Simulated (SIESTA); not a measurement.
# Hf: 7 runs along one coordinate

System: Hf (3 atoms in the cell).
Method: Kohn-Sham DFT of a periodic cell, LDA, PseudoDojo 0.4 standard, converted to PSML, no spin polarisation (SIESTA 5.4.2).

The 7 runs differ only in the geometry, by an even scaling of the cell at fixed fractional positions. The structure derives from a Materials Project entry.

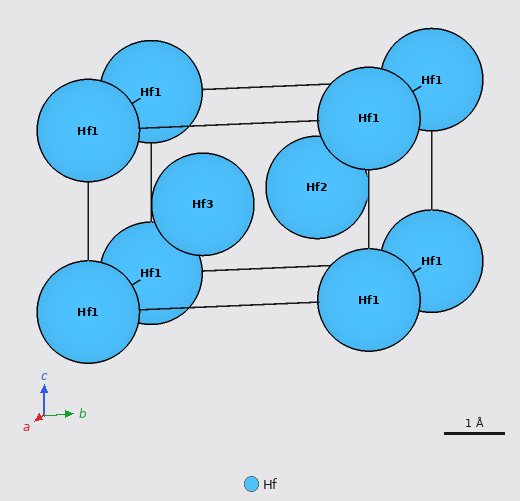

Figure 1. The structure of run 4 (spheres-only view of the cell of the calculation, seen slightly off an axis; atoms are numbered from 1 in the order of the input). An atom can appear more than once, as a periodic image.

## Input of run 4
```
SystemName                      Hf
SystemLabel                     Hf
NumberOfSpecies                 1
NumberOfAtoms                   3
%block ChemicalSpeciesLabel
  1  72 Hf
%endblock ChemicalSpeciesLabel

LatticeConstant                 1.0 Ang
%block LatticeVectors
     4.9623295440     0.0000000000     0.0000000000
    -2.4811647720     4.2975034470     0.0000000000
     0.0000000000     0.0000000000     3.0862322500
%endblock LatticeVectors
AtomicCoordinatesFormat         Fractional
%block AtomicCoordinatesAndAtomicSpecies
     0.0000000000     0.0000000000     0.0000000000  1  Hf
     0.3333333333     0.6666666667     0.5000000000  1  Hf
     0.6666666667     0.3333333333     0.5000000000  1  Hf
%endblock AtomicCoordinatesAndAtomicSpecies

%block kgrid.MonkhorstPack
    6   0   0  0.0
    0   6   0  0.0
    0   0   9  0.0
%endblock kgrid.MonkhorstPack
XC.Functional                   LDA
XC.Authors                      PW92
PAO.BasisSize                   DZP
PAO.EnergyShift                 0.003 Ry
Mesh.Cutoff                     800 Ry
OccupationFunction              FD
ElectronicTemperature           0.05 eV
MaxSCFIterations                120
SCF.MustConverge                false
SCF.Mixer.Method                Pulay
SCF.Mixer.Weight                0.25
SCF.Mixer.History               8
SCF.DM.Tolerance                5.0e-05
SCF.H.Tolerance                 1.0e-03 eV
WriteForces                     true
Charge.Mulliken                 end
BandLinesScale                  ReciprocalLatticeVectors
%block BandLines
    1    0.000000   0.000000   0.000000  \Gamma
    8    0.500000   0.000000   0.000000  M
    5    0.333333   0.333333   0.000000  K
   10    0.000000   0.000000   0.000000  \Gamma
   12    0.000000   0.000000   0.500000  A
    8    0.500000   0.000000   0.500000  L
    5    0.333333   0.333333   0.500000  H
   10    0.000000   0.000000   0.500000  A
    1    0.500000   0.000000   0.500000  L
   12    0.500000   0.000000   0.000000  M
    1    0.333333   0.333333   0.000000  K
   12    0.333333   0.333333   0.500000  H
%endblock BandLines
%block PAO.Basis
  Hf 5
  n=5 0 2
    3.241 0.000
  n=6 0 2
    8.098 0.000
  n=5 1 2
    3.929 0.000
  n=6 1 1
    8.098
  n=5 2 2
    7.811 0.000
%endblock PAO.Basis
```

Command:
```bash
siesta < Hf.fdf > Hf.out 2>&1
```

Run 3 has the same physical settings and fractional positions; its lattice vectors (Å) are:
```
   4.929024    0.000000    0.000000
  -2.464512    4.268660    0.000000
   0.000000    0.000000    3.065519
```

## Results, with one run withheld

```csv
run,volume per atom (Å³),"free energy per atom, from the lowest run given (meV)",pressure (GPa)
1,20.622,0.00,0.05
2,21.061,3.48,−2.51
3,21.500,?,?
4,21.939,29.97,−7.01
5,22.377,51.91,−8.97
6,22.816,78.98,−10.74
7,23.255,110.72,−12.39
```

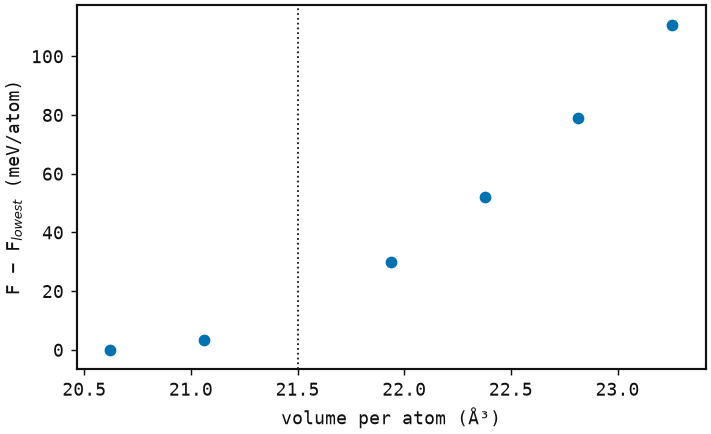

Figure 2. Free energy per atom of the runs given; the dotted line marks run 3.

Fit the runs given and predict run 3.

A cubic polynomial in V^(−2/3) (the Birch–Murnaghan form), fitted to the 6 runs given, misses them by at most 0.03 meV per atom. With x = V^(−2/3) − 0.12745 Å⁻², it reads F = 31.732 − 11626 x + 1.0803e+06 x² − 2.7563e+06 x³ (meV per atom). At run 3 it gives 13.66 meV per atom, and the run itself gives 13.65. The slope of the fit gives a pressure −dF/dV of −4.88 GPa there, and the run prints −4.86 GPa. The fit has its minimum at 20.629 Å³ per atom, where V d²F/dV² gives 126 GPa. Cell shape and fractional positions are held, so this is the stiffness under even scaling; the relaxed bulk modulus wasn't computed.

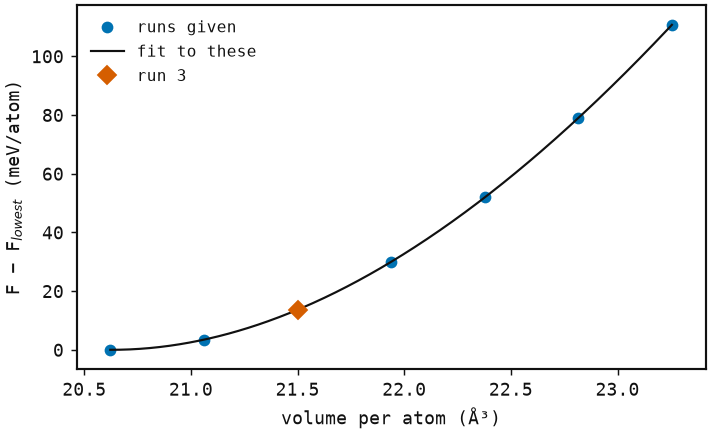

Figure 3. The fit and the withheld run.

## Some lines of the output (run 3)
```
[...]
outcell: Cell volume (Ang**3)        :     64.4995
stepf: Fermi-Dirac step function
siesta: Etot    =     -4606.466261
siesta: FreeEng =     -4606.489429
        iscf     Eharris(eV)        E_KS(eV)     FreeEng(eV)     dDmax    Ef(eV) dHmax(eV)
siesta: E_KS(eV) =            -4607.0846
siesta: E_KS - E_eggbox =     -4607.0846
siesta: Etot    =     -4607.084555
siesta: FreeEng =     -4607.109517
siesta:         Fermi =      -4.998739
siesta: Cell volume =         64.499525 Ang**3
    Orbital volume contribution        =           4.584212 eV
```

Notes: Points of doubt noted for this run: mulliken charges of long orbitals. Spin–orbit coupling is left out, which matters for Hf. With a small basis of atomic orbitals these values can differ much from converged plane-wave results.

Wall time of the runs with 3 atoms in the input: LDA band structure, 2.2 min; LDA single point (6 runs), 2.1 to 3.2 min each. They ran on one thread of Intel Xeon Platinum 8375C (Ice Lake). Each time covers all that its run computed. The hosts were shared with other jobs.
